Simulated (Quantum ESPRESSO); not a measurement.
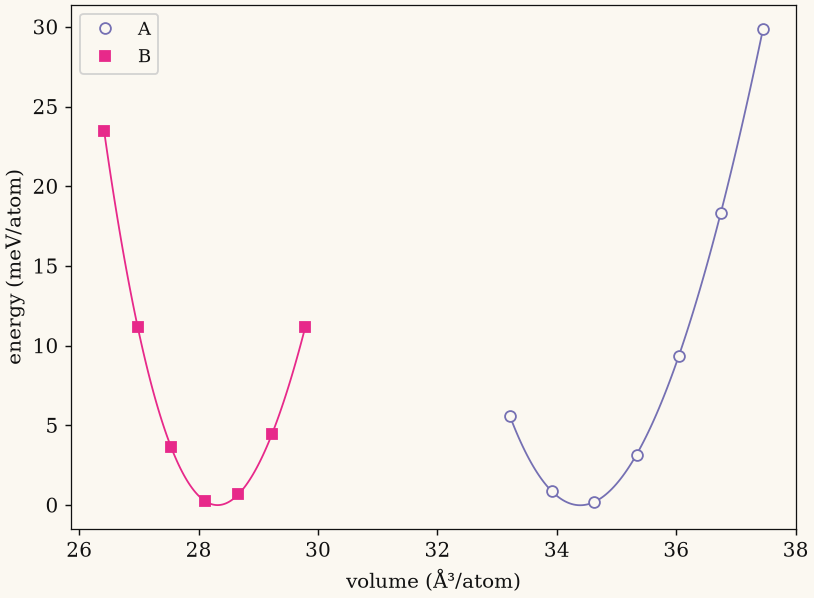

The figure compares two calculations of the energy against volume, each curve from its own zero. The first is for CdSe, space group P6_3mc (No. 186).

The cell holds 4 atoms.

How it was computed, with Quantum ESPRESSO 7.5: plane-wave DFT, no spin polarisation; energies at scaled volumes of the given cell, shape and fractions fixed, counted from the fit's minimum, third-order Birch-Murnaghan fit. Level: PBEsol.

| setting | value |
| --- | --- |
| k mesh | 7×7×4 |
| occupations | Fermi–Dirac |
| smearing width | 0.05 eV |
| potentials | GBRV 1.5 PBEsol |
| wave cutoff | 612.3 eV |
| density cutoff | 4898 eV |

In the second, Se is replaced by Te on all its sites, which gives CdTe in the same structure.

Which of A and B is the second calculation, and what did the change do?

Answer. A. The equilibrium volume rises from 28.32 to 34.39 Å³/atom (+21 %) and the bulk modulus falls from 51.7 to 41.5 GPa (−20 %).

For both, limits of the calculation: the atomic fractions, and in a volume scan the shape, are frozen while scaling, which makes layered, chain and framework solids too stiff.

V0 and the bulk modulus come from third-order Birch–Murnaghan fits.

Run times: of two timed runs behind this (PBEsol equation of state; inputs of 4 atoms), the shorter took 4.1 min of wall time and the longer 4.3 min, on 2 MPI ranks of Arm Neoverse V1 or Intel Xeon 6975P-C (Granite Rapids). Launch command: `OMP_NUM_THREADS=1 mpirun -n 2 pw.x -nk 2 -in pw.in > pw.out`. The hosts were shared with other jobs.
